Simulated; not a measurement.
A periodic structure is given below.

```yaml
crystal:
  lattice:
    - [3.16739, 0.00000, 0.00000]
    - [-1.58369, 2.74304, 0.00000]
    - [0.00000, 0.00000, 5.28850]
  atoms:
    - { symbol: Co, position: [0.33333, 0.66667, 0.00714] }
    - { symbol: Co, position: [0.66667, 0.33333, 0.50714] }
    - { symbol: O, position: [0.33333, 0.66667, 0.36786] }
    - { symbol: O, position: [0.66667, 0.33333, 0.86786] }
```

Say what kind of structure these coordinates give.

Answer. The structure is one of CoO. The lattice is primitive hexagonal and the space group P6_3mc (No. 186). Its structure type: wurtzite. One cell contains 2 Co, 2 O, 4 atoms in all. The neighbours of Co are four O in a tetrahedral arrangement at 1.91 to 1.97 Å. O bonds to four Co in a tetrahedral arrangement at 1.91 to 1.97 Å. The bonds build a three-dimensional framework.

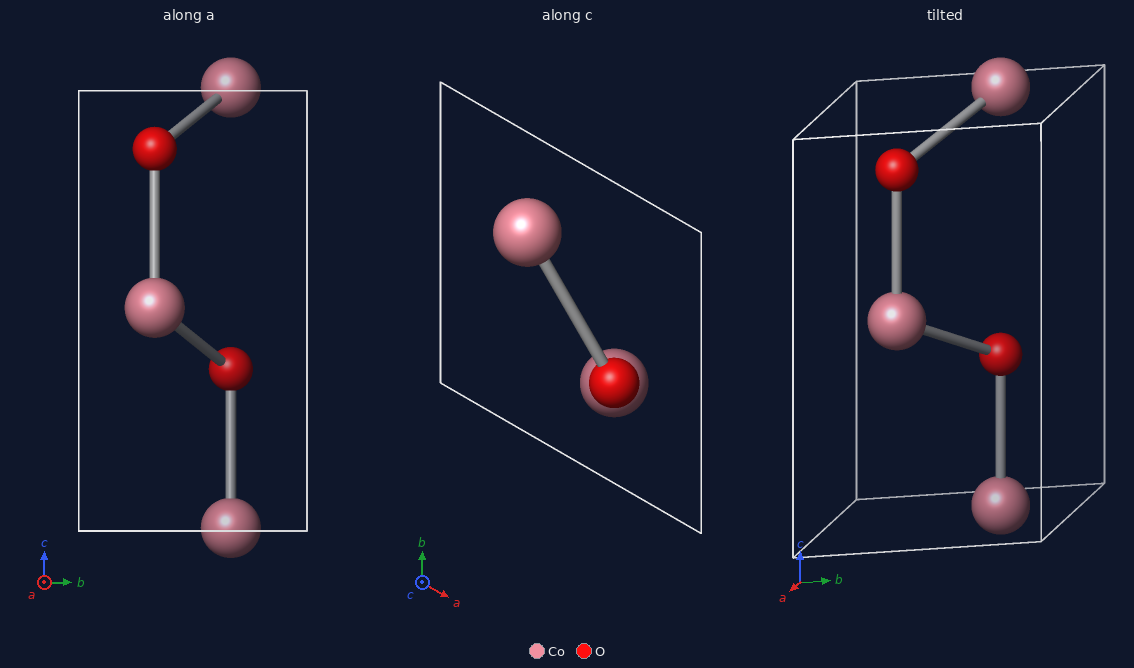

An orthographic ball-and-stick view of the structure, along the a axis, along the c axis and slightly off an axis. The parallelepiped is the conventional unit cell.

It goes back to a structure listed in the Materials Project. Earlier steps of the study may have refined or changed the cell and positions. It was run through an electronic-structure code as a DFT input.
